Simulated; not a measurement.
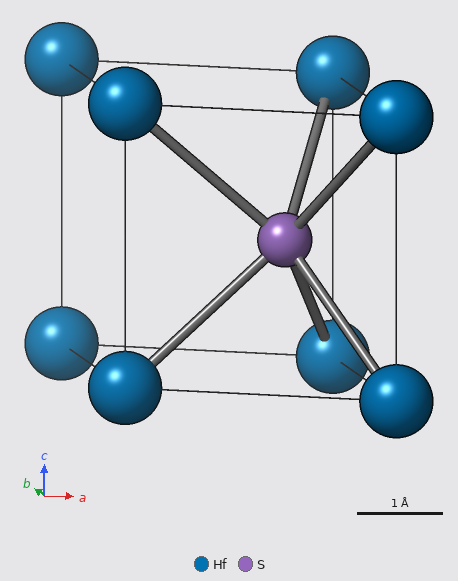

Normal modes of crystalline HfS, at the zone centre. A ball-and-stick model of the cell of the calculation, seen slightly off an axis.

Theory: DFT PBEsol, scalar-relativistic, plane waves, PAW. Set-up: plane-wave cutoff 420 eV; k-point mesh 12 × 12 × 12; occupations fermi dirac; smearing width 0.15 eV; no spin polarisation.

The frequencies depend somewhat on the k-mesh and the smearing.

### Which optical modes does it have, at what frequencies, and is it stable there?

The calculation's cell holds 2 atoms, so there are 3 optical modes, in 2 levels. The optical modes span A₂″ + E′. No level is unstable.

| level | symmetry | frequency (cm⁻¹) | activity |
| --- | --- | --- | --- |
| 1 | A₂″ | 313 | infrared-active |
| 2 | E′ | 322 | infrared- and Raman-active |

In this calculation the crystal has no gap, so free carriers would screen its infrared response.

The displacement patterns (one member of each degenerate set):

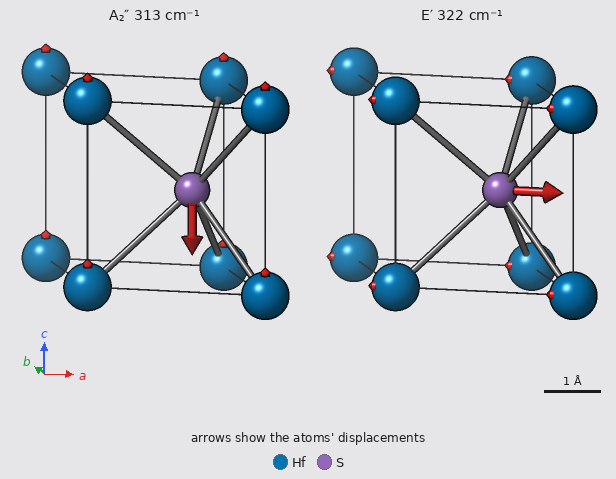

Run time: a run of the PBEsol phonon calculation behind this needed 72 s (wall time) on one thread of Arm Neoverse V2, with a peak memory of 0.87 GiB. Launch command: `dft run input.yaml --threads 1 --pin off --max-ram 3072MiB --backend cpu --events-out ev --progress --plain --runs-dir out`. The host was shared, and the program was a development build.
